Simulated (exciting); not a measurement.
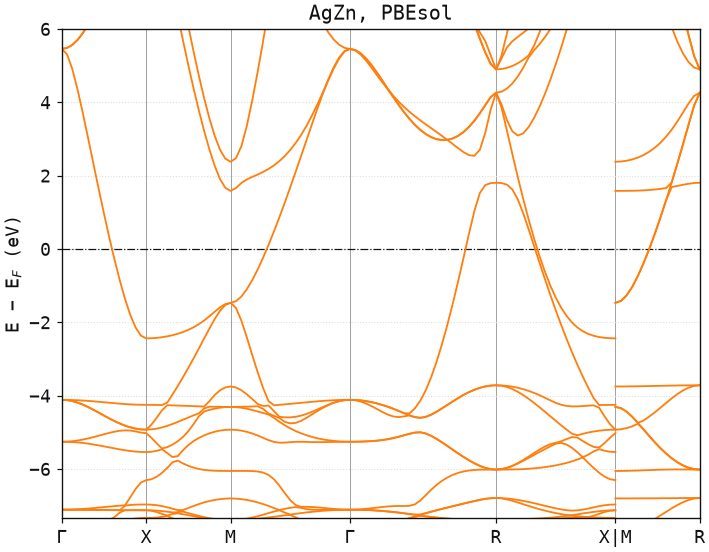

What does this figure show?

Band structure of CsCl-type AgZn, space group Pm-3m, 2 atoms in the cell (cubic a = 3.156 Å). Method: PBEsol with D2 dispersion, all-electron LAPW+lo, shipped species files, valence relativity iora*, no spin polarisation, no spin-orbit coupling, 8×8×8 k mesh, Fermi-Dirac smearing of 0.1 eV (exciting sodium). Energies are counted from the Fermi level.

A metal: 2 bands cross the Fermi level along this path. Bands cross the Fermi level on Γ–X, M–Γ, Γ–R, R–X and M–R, and not on X–M. At Γ the nearest levels lie 4.12 eV below and 5.45 eV above the Fermi level.

The PBEsol+D2 band structure behind this (2 atoms in its input) took 62 s of wall time on one thread of Intel Xeon Platinum 8375C (Ice Lake). The host was shared with other jobs, which can slow a run.
